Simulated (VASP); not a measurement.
## NbP: 6 runs along one coordinate

System: NbP (I4₁md, 4 atoms in the cell).
Method: Kohn-Sham DFT of a periodic cell, PBE, VASP PAW PBE potentials, recommended, no spin polarisation (VASP 6.6.1).

The 6 runs differ only in the geometry, by an even scaling of the cell at fixed fractional positions. The structure derives from a Materials Project entry.

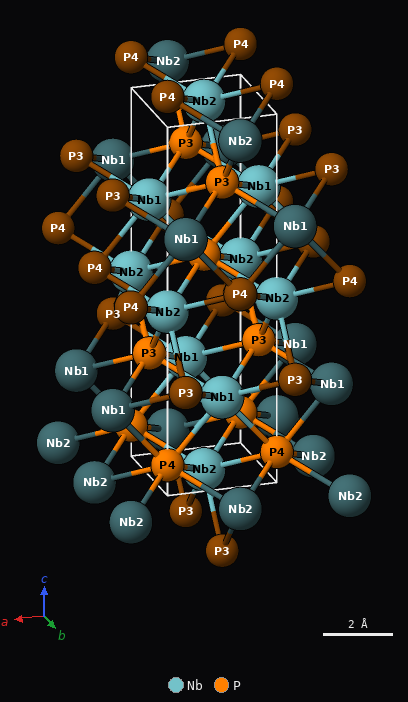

Figure 1. The structure of run 4 (ball-and-stick view of the cell 2 times as large as that of the calculation, set on its symmetry axes, seen at an oblique angle; neighbours outside the cell are drawn fainter; atoms are numbered from 1 in the order of the input).

**INCAR of run 4**
```
SYSTEM = NbP
  ALGO = Normal
  EDIFF = 1E-7
  ENCUT = 520
  GGA = PE
  ISIF = 2
  ISMEAR = -1
  LASPH = .TRUE.
  LCHARG = .FALSE.
  LREAL = .FALSE.
  LWAVE = .FALSE.
  NBANDS = 26
  NELM = 80
  PREC = Accurate
  SIGMA = 0.05
```

**KPOINTS of run 4**
```
k-points
0
G
  11 11 11
  0 0 0
```

**POSCAR of run 4**
```
NbP
1.0
   -1.6749232544      1.6749232544      5.7401081759
    1.6749232544     -1.6749232544      5.7401081759
    1.6749232544      1.6749232544     -5.7401081759
Nb P
2 2
Direct
    0.2498808000      0.7498808000      0.5000000000
    0.4998808000      0.4998808000      0.0000000000
    0.8327477700      0.3327477700      0.5000000000
    0.0827477700      0.0827477700      0.0000000000
```

Command:
```bash
cat potpaw_PBE.64/Nb_sv/POTCAR potpaw_PBE.64/P/POTCAR > POTCAR
mpirun -np 1 vasp_std > vasp.out
```

Run 2 has the same physical settings and fractional positions; its lattice vectors (Å) are:
```
  -1.652286    1.652286    5.662530
   1.652286   -1.652286    5.662530
   1.652286    1.652286   -5.662530
```

**Results, with one run withheld**

| run | volume per atom (Å³) | free energy per atom, from the lowest run given (meV) | pressure (GPa) |
| --- | --- | --- | --- |
| 1 | 15.137 | 28.81 | 11.54 |
| 2 | 15.459 | ? | ? |
| 3 | 15.781 | 1.06 | 2.42 |
| 4 | 16.103 | 0.00 | −1.46 |
| 5 | 16.425 | 6.34 | −4.94 |
| 6 | 16.747 | 19.33 | −8.07 |

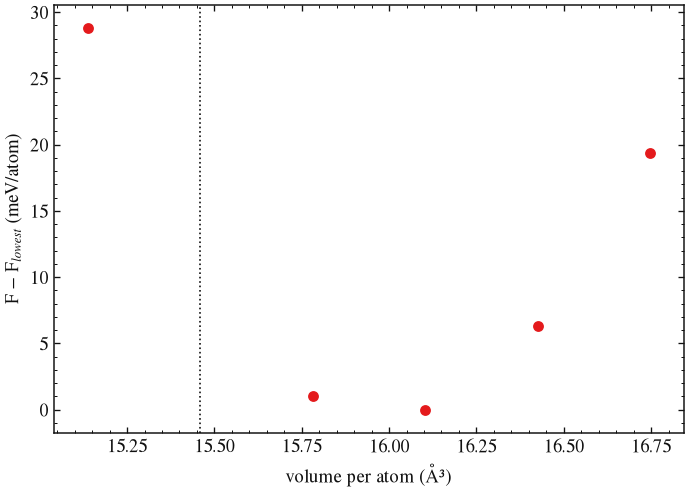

Figure 2. Free energy per atom of the runs given; the dotted line marks run 2.

Estimate the energy of run 2 from the others.

A cubic polynomial in V^(−2/3) (the Birch–Murnaghan form), fitted to the 5 runs given, misses them by under 0.01 meV per atom. With x = V^(−2/3) − 0.15734 Å⁻², it reads F = −0.45822 − 430.87 x + 8.5749e+05 x² + 8.1718e+05 x³ (meV per atom). At run 2 it gives 10.35 meV per atom, and the run itself gives 10.35. The slope of the fit gives a pressure −dF/dV of 6.82 GPa there, and the run prints 6.74 GPa. The two needn't agree exactly: the fit is approximate, and the printed stress carries an error of its own. The fit has its minimum at 15.985 Å³ per atom, where V d²F/dV² gives 190 GPa. Cell shape and fractional positions are held, so this is the stiffness under even scaling; the relaxed bulk modulus wasn't computed.

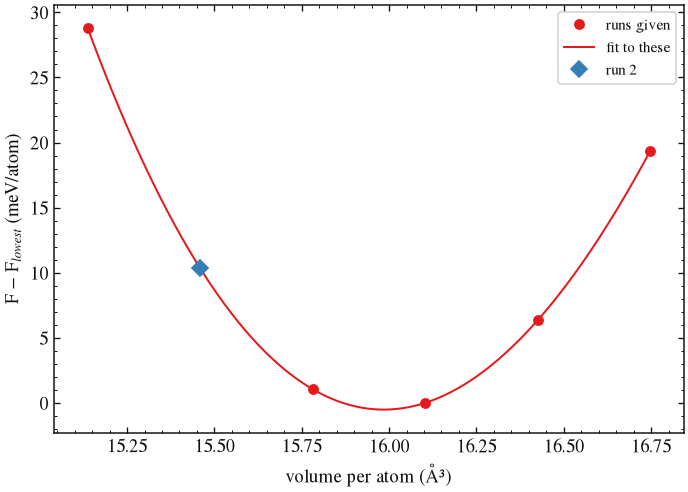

Figure 3. The fit and the withheld run.

**OSZICAR and lines of OUTCAR (run 2)**
```
N       E                     dE             d eps       ncg     rms          rms(c)
DAV:   1     0.356089237758E+03    0.35609E+03   -0.19079E+04  6552   0.139E+03
DAV:   2    -0.766511469962E+01   -0.36375E+03   -0.35294E+03  7758   0.511E+02
DAV:   3    -0.359083554228E+02   -0.28243E+02   -0.27722E+02 12216   0.107E+02
DAV:   4    -0.374504547951E+02   -0.15421E+01   -0.15338E+01  9552   0.206E+01
DAV:   5    -0.375229010236E+02   -0.72446E-01   -0.72382E-01 11664   0.488E+00    0.135E+01
DAV:   6    -0.352537366561E+02    0.22692E+01   -0.77171E+00 10080   0.196E+01    0.506E+00
DAV:   7    -0.352743991722E+02   -0.20663E-01   -0.63664E-01 10278   0.424E+00    0.319E+00
DAV:   8    -0.352740536548E+02    0.34552E-03   -0.69573E-02  9514   0.182E+00    0.446E-01
DAV:   9    -0.352742516151E+02   -0.19796E-03   -0.87772E-03 11300   0.559E-01    0.333E-01
DAV:  10    -0.352746493695E+02   -0.39775E-03   -0.20111E-03  7736   0.420E-01    0.743E-02
DAV:  11    -0.352746200239E+02    0.29346E-04   -0.13042E-04 10104   0.987E-02    0.253E-02
DAV:  12    -0.352746174410E+02    0.25828E-05   -0.62791E-06  9970   0.231E-02    0.944E-03
DAV:  13    -0.352746156269E+02    0.18141E-05   -0.11823E-06 10066   0.103E-02    0.251E-03
DAV:  14    -0.352746153868E+02    0.24018E-06   -0.10286E-07  5476   0.255E-03    0.301E-04
DAV:  15    -0.352746154384E+02   -0.51668E-07   -0.27377E-08  4484   0.192E-03
   1 F= -.35274615E+02 E0= -.35271912E+02  d E =-.540738E-02
[... from OUTCAR:]
  free energy    TOTEN  =       -35.27461544 eV
  energy without entropy =      -35.26920806  energy(sigma->0) =      -35.27191175
 E-fermi :  11.1107     XC(G=0): -12.1889     alpha+bet :-18.3608
  free  energy   TOTEN  =       -35.2746154384 eV
  energy  without entropy=      -35.2692080593  energy(sigma->0) =      -35.27191175
```

Wall time of the runs with 4 atoms in the input: PBE equation of state (5 runs), 6.1 to 8.2 min each; PBE single point, 8.1 min. They ran on one MPI rank of Intel Xeon Platinum 8488C (Sapphire Rapids). The times give a sense of scale, and aren't a controlled comparison. The hosts were shared with other jobs, which can slow a run.
